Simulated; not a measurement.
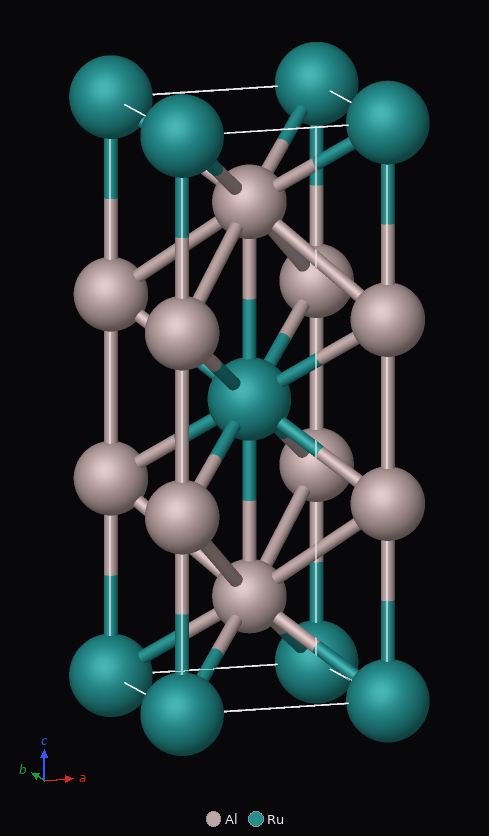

This ball-and-stick model is shown slightly off an axis. Thin lines show the conventional unit cell, with boundary atoms drawn in all their periodic places.

The lattice constants are a = 3.12 Å, b = 3.12 Å, c = 8.44 Å, α = 90.00°, β = 90.00°, γ = 90.00°.

The composition is Al2Ru.

Give the crystal system and centring.

Body-centred tetragonal.

Name the space group.

I4/mmm (No. 139), with Al on 4e and Ru on 2a.

The structure comes from a structure listed in the Materials Project. Earlier steps of the study, as a rule a relaxation of our own, may have changed the cell and positions, so they can lie some per cent off the listed ones. A calculation with the program used it as input.

Run time: a run of the r2SCAN single point behind this took 1.7 min (wall time) on one thread of Intel Xeon at 2.5 GHz (Skylake/Cascade Lake). Shared host; development build.
